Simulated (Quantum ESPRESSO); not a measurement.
Geometry relaxation, with input and output: BN (part 2 of 2)

The same run, continued: BN (2 atoms in the cell); Kohn-Sham DFT of a periodic cell, PBEsol, SSSP 1.3 efficiency PBE, no spin polarisation (Quantum ESPRESSO 7.5); cutoff 816.34 eV, 13×13×13 k-mesh, fermi-dirac of 0.05 eV. The structure derives from a Materials Project entry.

Geometry of the input (Å; fractional positions):
```
0.0000  1.8130  1.8130
1.8130  0.0000  1.8130
1.8130  1.8130  0.0000
N  0.2500  0.2500  0.2500
B  0.0000  0.0000  0.0000
```

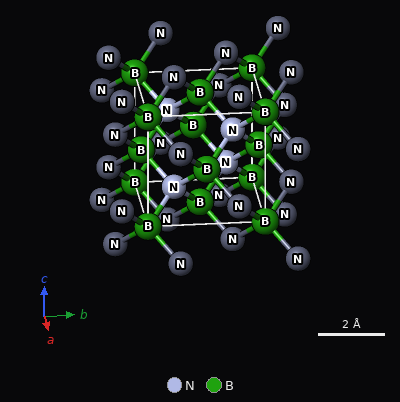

*The structure as given in the input (ball-and-stick view of the cell 4 times as large as that of the calculation, set on its symmetry axes, seen at an oblique angle; neighbours outside the cell are drawn fainter). An atom can appear more than once, as a periodic image.*

### Log, continued
```
    -7.2329   4.6036   9.0959   9.5801  20.2241  21.4774  22.1362  24.5538
    31.7568

          k = 0.3264 0.2176-0.2176 (   622 PWs)   bands (ev):

    -6.2178   2.5246   8.8449   9.1096  20.5450  21.6056  22.2213  25.3627
    32.5182

          k = 0.3807 0.2720-0.2720 (   632 PWs)   bands (ev):

    -5.2549   0.9253   8.7339   8.7770  20.7766  21.6083  22.0963  25.9692
    33.1370

          k =-0.2720-0.3807 0.3807 (   628 PWs)   bands (ev):

    -4.9127   0.4216   8.5031   8.8929  20.9956  21.5602  21.9138  26.1739
    33.4199

          k =-0.2176-0.3264 0.3264 (   623 PWs)   bands (ev):

    -5.5443   1.3759   8.4464   9.1755  21.1551  21.5467  21.7289  25.8970
    33.4443

          k =-0.1632-0.2720 0.2720 (   622 PWs)   bands (ev):

    -6.5668   3.1834   8.5774   9.5903  21.0471  21.4792  21.6747  25.2320
    33.3301

          k =-0.1088-0.2176 0.2176 (   623 PWs)   bands (ev):

    -7.5397   5.3382   8.8938  10.0781  20.7688  21.0550  21.6339  24.3491
    33.1989

          k =-0.0544-0.1632 0.1632 (   624 PWs)   bands (ev):

    -8.3113   7.5423   9.3776  10.5414  20.3959  20.4803  21.2309  23.3255
    33.4234

          k = 0.0000-0.1088 0.1088 (   628 PWs)   bands (ev):

    -8.8271   9.3647  10.0526  10.8373  19.9900  20.0055  20.6246  22.2379
    34.2646

          k = 0.2176-0.0000 0.0000 (   621 PWs)   bands (ev):

    -8.4497   9.1699   9.4333   9.4333  18.7142  21.8629  21.8629  22.5560
    30.3589

          k = 0.2720 0.0544-0.0544 (   625 PWs)   bands (ev):

    -7.9404   7.4937   8.8690   9.2610  18.6437  22.4023  22.7183  23.1466
    29.6173

          k = 0.3264 0.1088-0.1088 (   626 PWs)   bands (ev):

    -7.1806   5.4428   8.4348   8.8421  18.9946  22.7691  23.3063  23.5914
    30.0333

          k = 0.3807 0.1632-0.1632 (   624 PWs)   bands (ev):

    -6.2276   3.4123   8.1899   8.2717  19.3857  22.9432  23.4953  24.3129
    30.9171

          k = 0.4351 0.2176-0.2176 (   633 PWs)   bands (ev):

    -5.2366   1.6975   7.7156   8.1576  19.6950  22.9067  23.3610  25.4464
    31.5228

          k =-0.2176-0.4351 0.4351 (   631 PWs)   bands (ev):

    -4.6362   0.7993   7.2802   8.3364  20.0357  22.8025  23.0622  26.3255
    31.7838

          k =-0.1632-0.3807 0.3807 (   629 PWs)   bands (ev):

    -4.9641   1.2787   7.0309   8.7032  20.4936  22.6296  22.6922  26.2954
    32.2600

          k =-0.1088-0.3264 0.3264 (   625 PWs)   bands (ev):

    -5.8933   2.7869   7.0127   9.2105  21.0309  22.2350  22.3566  25.4913
    32.8439

          k =-0.0544-0.2720 0.2720 (   631 PWs)   bands (ev):

    -6.8839   4.6865   7.2812   9.7776  21.4263  21.6306  21.9502  24.5490
    32.1942

          k = 0.0000-0.2176 0.2176 (   622 PWs)   bands (ev):

    -7.7160   6.4430   8.0207  10.2774  20.9527  21.0960  21.6454  23.8859
    32.1862

          k = 0.3264-0.0000 0.0000 (   632 PWs)   bands (ev):

    -7.5299   7.4567   8.2495   8.2495  17.8501  22.5323  23.7858  23.7858
    28.8999

          k = 0.3807 0.0544-0.0544 (   630 PWs)   bands (ev):

    -6.8685   5.9949   7.7682   7.8438  17.7086  22.2860  24.4821  24.6203
    29.3540

          k = 0.4351 0.1088-0.1088 (   623 PWs)   bands (ev):

    -6.0031   4.2496   7.2147   7.4899  18.0241  22.6220  24.7296  25.0260
    30.2787

          k = 0.4895 0.1632-0.1632 (   634 PWs)   bands (ev):

    -5.0511   2.6306   6.4770   7.4422  18.4291  23.6239  24.8889  24.9975
    30.7686

          k =-0.1632-0.4895 0.4895 (   633 PWs)   bands (ev):

    -4.3202   1.5497   5.8353   7.6271  18.8661  24.3053  24.6634  25.6917
    30.4555

          k =-0.1088-0.4351 0.4351 (   637 PWs)   bands (ev):

    -4.3329   1.5694   5.4148   8.0233  19.4272  24.1319  24.2399  26.4958
    30.3299

          k =-0.0544-0.3807 0.3807 (   636 PWs)   bands (ev):

    -5.0746   2.6204   5.3326   8.5820  20.1380  23.4198  23.8858  25.8427
    31.4870

          k = 0.0000-0.3264 0.3264 (   628 PWs)   bands (ev):

    -6.0242   3.8788   5.8723   9.2148  20.9072  22.5312  23.0796  24.9661
    32.6512

          k = 0.4351-0.0000 0.0000 (   636 PWs)   bands (ev):

    -6.3137   5.5576   7.2315   7.2315  16.8332  21.4183  25.7565  25.7565
    29.5313

          k = 0.4895 0.0544-0.0544 (   635 PWs)   bands (ev):

    -5.5589   4.4147   6.6210   6.8994  16.7089  21.2094  26.3799  26.4605
    30.2535

          k = 0.5439 0.1088-0.1088 (   634 PWs)   bands (ev):

    -4.7043   3.2593   5.6452   6.8060  17.1347  21.8509  26.5704  26.6321
    30.7269

          k =-0.1088-0.5439 0.5439 (   637 PWs)   bands (ev):

    -3.9821   2.4213   4.6437   6.9588  17.7235  23.2841  26.3310  26.6067
    30.2446

          k =-0.0544-0.4895 0.4895 (   636 PWs)   bands (ev):

    -3.7885   2.2565   3.9558   7.3417  18.3978  24.8441  25.6529  26.7071
    29.1639

          k = 0.0000-0.4351 0.4351 (   634 PWs)   bands (ev):

    -4.2666   2.5436   4.0750   7.9108  19.2075  24.6498  25.0926  26.4049
    29.6016

          k = 0.5439-0.0000 0.0000 (   628 PWs)   bands (ev):

    -4.9401   3.6777   6.5057   6.5057  15.8803  20.4814  27.4883  27.4883
    30.6314

          k = 0.5983 0.0544-0.0544 (   635 PWs)   bands (ev):

    -4.2499   2.8828   5.8721   6.3513  15.9382  20.5461  27.9131  27.9258
    31.0130

          k =-0.0544-0.5983 0.5983 (   634 PWs)   bands (ev):

    -3.6911   2.5054   4.7025   6.4502  16.6174  21.4780  27.7001  27.9422
    30.6752

          k = 0.0000-0.5439 0.5439 (   632 PWs)   bands (ev):

    -3.5179   2.7569   3.4968   6.7924  17.4705  23.1643  26.9118  27.6161
    29.6323

          k = 0.6527-0.0000 0.0000 (   636 PWs)   bands (ev):

    -3.8162   2.2785   6.1305   6.1305  15.3112  20.0382  28.5743  28.5743
    31.3478

          k = 0.0000-0.6527 0.6527 (   638 PWs)   bands (ev):

    -3.5974   2.1364   5.6277   6.1646  15.6534  20.3376  28.4961  28.5749
    31.2483

          k = 0.2176 0.1088 0.0000 (   624 PWs)   bands (ev):

    -8.2641   7.9223   9.0064  10.2110  19.3799  21.4495  21.7501  23.1495
    30.9500

          k = 0.2720 0.1632-0.0544 (   624 PWs)   bands (ev):

    -7.5807   6.0834   8.2898   9.8405  19.8116  21.8398  22.4082  23.8276
    30.7293

          k = 0.3264 0.2176-0.1088 (   623 PWs)   bands (ev):

    -6.6764   4.0062   7.8955   9.3277  20.3041  21.8958  22.8320  24.6036
    31.3022

          k = 0.3807 0.2720-0.1632 (   631 PWs)   bands (ev):

    -5.6595   2.1169   7.7134   8.8338  20.6350  21.6883  23.0626  25.5475
    31.9973

          k =-0.2720-0.3807 0.4895 (   633 PWs)   bands (ev):

    -4.8438   0.8435   7.6799   8.5079  20.7994  21.4903  23.1507  26.2667
    32.2323

          k = 0.3264 0.1088 0.0000 (   627 PWs)   bands (ev):

    -7.3535   6.4498   7.8506   8.9470  18.5597  22.8771  23.2210  23.7186
    29.4935

          k = 0.3807 0.1632-0.0544 (   626 PWs)   bands (ev):

    -6.5369   4.7896   7.1900   8.4905  18.9474  23.0907  23.3424  24.5017
    30.1521

          k = 0.4351 0.2176-0.1088 (   629 PWs)   bands (ev):

    -5.5727   3.0148   6.8389   7.9789  19.3832  22.9064  24.1618  24.9803
    30.7869

          k =-0.2176-0.4351 0.5439 (   632 PWs)   bands (ev):

    -4.6835   1.6088   6.5596   7.7145  19.7340  22.6427  24.7740  25.7534
    30.7643

          k =-0.1632-0.3807 0.4895 (   633 PWs)   bands (ev):

    -4.3806   1.1741   6.2806   7.8439  20.1184  22.3247  24.7355  26.5032
    30.5580

          k =-0.1088-0.3264 0.4351 (   634 PWs)   bands (ev):

    -4.9536   2.0115   6.1348   8.2644  20.5962  21.9446  24.4619  25.9731
    31.0546

          k =-0.0544-0.2720 0.3807 (   628 PWs)   bands (ev):

    -5.9087   3.5502   6.2664   8.8413  20.8980  21.6609  23.9668  24.9204
    31.1683

          k = 0.0000-0.2176 0.3264 (   625 PWs)   bands (ev):

    -6.8367   5.0847   6.9205   9.4283  20.3730  21.9345  23.2495  24.1209
    30.7811

          k = 0.4351 0.1088 0.0000 (   628 PWs)   bands (ev):

    -6.1550   5.0111   6.8531   7.5145  17.5926  21.9767  24.8673  25.7405
    29.9191

          k = 0.4895 0.1632-0.0544 (   634 PWs)   bands (ev):

    -5.2817   3.7226   6.1576   7.0412  18.0141  22.3529  24.8516  26.4509
    30.4878

          k =-0.1632-0.4895 0.5983 (   635 PWs)   bands (ev):

    -4.4168   2.5092   5.4645   6.8713  18.5452  23.4008  24.7699  26.6915
    30.3301

          k =-0.1088-0.4351 0.5439 (   640 PWs)   bands (ev):

    -3.9380   1.8896   4.8638   7.0750  19.0913  23.8265  25.4231  26.7320
    29.4130

          k =-0.0544-0.3807 0.4895 (   638 PWs)   bands (ev):

    -4.2197   2.2421   4.5773   7.5443  19.7348  23.3148  25.5425  26.7236
    29.3572

          k = 0.0000-0.3264 0.4351 (   637 PWs)   bands (ev):

    -5.0186   3.0391   4.9578   8.1792  20.4790  22.4062  24.9054  25.7593
    30.6151

          k = 0.5439 0.1088 0.0000 (   637 PWs)   bands (ev):

    -4.8151   3.5643   6.1380   6.3659  16.6958  21.1130  26.5713  27.5022
    30.6838

          k =-0.1088-0.5439 0.6527 (   637 PWs)   bands (ev):

    -4.0700   2.8697   5.1222   6.1972  17.3091  21.8261  26.3994  27.8860
    30.6054

          k =-0.0544-0.4895 0.5983 (   642 PWs)   bands (ev):

    -3.6001   2.6535   3.9564   6.4116  18.0714  23.3030  25.9839  27.6412
    29.7518

          k = 0.0000-0.4351 0.5439 (   643 PWs)   bands (ev):

    -3.6741   2.7452   3.4602   6.8851  18.8654  24.4322  25.6264  27.2408
    28.7226

          k =-0.0544-0.5983 0.7071 (   638 PWs)   bands (ev):

    -3.7410   2.4057   5.7414   5.8026  16.1662  20.7023  27.8486  28.4832
    31.0517

          k = 0.0000-0.5439 0.6527 (   638 PWs)   bands (ev):

    -3.4968   2.4538   4.6695   5.9610  17.0524  21.6575  27.2655  28.2403
    30.5588

          k = 0.4351 0.2176 0.0000 (   635 PWs)   bands (ev):

    -5.6993   3.9777   5.9655   7.9401  19.4984  22.6709  23.7327  25.6891
    30.4212

          k =-0.2176-0.4351 0.6527 (   636 PWs)   bands (ev):

    -4.7876   2.8312   5.4011   7.3081  20.0503  22.4530  24.4872  26.5107
    30.1822

          k =-0.1632-0.3807 0.5983 (   640 PWs)   bands (ev):

    -4.0962   1.9038   5.2762   6.8800  20.2683  22.3869  25.5258  26.9507
    29.2588

          k =-0.1632-0.4895 0.7071 (   646 PWs)   bands (ev):

    -4.4748   3.1847   5.2819   6.2951  18.6920  22.6383  24.6495  27.5219
    30.2433

          k =-0.1088-0.4351 0.6527 (   635 PWs)   bands (ev):

    -3.8022   2.6965   4.5990   5.8491  19.4478  23.4230  24.6289  27.5825
    29.5753

          k =-0.0544-0.3807 0.5983 (   640 PWs)   bands (ev):

    -3.6105   2.5858   4.1089   6.0014  20.0209  23.3614  25.6265  26.7918
    29.0805

          k = 0.0000-0.3264 0.5439 (   641 PWs)   bands (ev):

    -4.0333   2.7603   4.3062   6.5584  20.3703  22.7011  25.0662  27.4243
    29.0443

          k =-0.0544-0.4895 0.7071 (   638 PWs)   bands (ev):

    -3.5620   2.7429   4.9365   5.1341  18.2283  22.4407  25.9549  27.9421
    30.2966

          k = 0.0000-0.4351 0.6527 (   633 PWs)   bands (ev):

    -3.3903   3.0341   3.8451   5.3477  19.2350  23.7108  25.2029  27.0305
    29.9206

          k =-0.0544-0.3807 0.7071 (   632 PWs)   bands (ev):

    -3.4053   3.1479   4.0214   4.9153  20.2609  23.8029  24.9127  26.3091
    29.8389

     the Fermi energy is    13.0198 ev

!    total energy              =     -26.68157259 Ry
     estimated scf accuracy    <          2.3E-10 Ry
     smearing contrib. (-TS)   =       0.00000000 Ry
     internal energy E=F+TS    =     -26.68157259 Ry

     The total energy is F=E-TS. E is the sum of the following terms:
     one-electron contribution =       4.51926993 Ry
     hartree contribution      =       3.55977766 Ry
     xc contribution           =      -8.49975739 Ry
     ewald contribution        =     -26.26086280 Ry

     convergence has been achieved in   8 iterations

     Forces acting on atoms (cartesian axes, Ry/au):

     atom    1 type  1   force =    -0.00000000    0.00000000    0.00000000
     atom    2 type  2   force =     0.00000000   -0.00000000   -0.00000000

     Total force =     0.000000     Total SCF correction =     0.000000

     Computing stress (Cartesian axis) and pressure

          total   stress  (Ry/bohr**3)                   (kbar)     P=      -70.17
  -0.00047701   0.00000000   0.00000000          -70.17        0.00        0.00
   0.00000000  -0.00047701  -0.00000000            0.00      -70.17       -0.00
   0.00000000  -0.00000000  -0.00047701            0.00       -0.00      -70.17

     BFGS Geometry Optimization
     Energy error            =      1.9E-63 Ry
     Gradient error          =      3.5E-32 Ry/Bohr

     bfgs converged in   1 scf cycles and   0 bfgs steps
     (criteria: energy <  1.0E-05 Ry, force <  4.0E-04 Ry/Bohr)

     End of BFGS Geometry Optimization

     Final energy             =     -26.6815725946 Ry
Begin final coordinates

ATOMIC_POSITIONS (crystal)
N                0.2500000000        0.2500000000        0.2500000000
B                0.0000000000        0.0000000000        0.0000000000
End final coordinates

=------------------------------------------------------------------------------=
   JOB DONE.
=------------------------------------------------------------------------------=
```

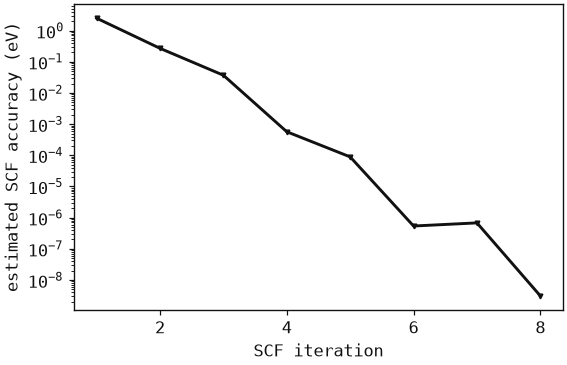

*Convergence of the self-consistent field: estimated SCF accuracy against the iteration.*

The field takes 8 iterations in all.

### Results in brief

| quantity | value |
| --- | --- |
| outcome | converged |
| space group (tolerance 0.01 Å) | F-43m (216) |
| electrons treated | 8 |
| free energy | −363.0213 eV |
| gap on the k-point mesh | 4.33 eV |
| pressure | −7.02 GPa |
| final volume | 11.92 Å³ |
| largest force (length of the vector) | under 0.001 eV/Å |
| wall time | 4.9 s |
| peak memory | 0.05 GiB |

### Notes

Further notes kept with the run: potentials made for another functional. Points of doubt noted for this run: potentials made for another functional. The cell is under a tension of 7.0 GPa at this level, so it is not at its equilibrium volume.

Hardware: one thread of Arm Neoverse V2. The host was shared with other jobs.
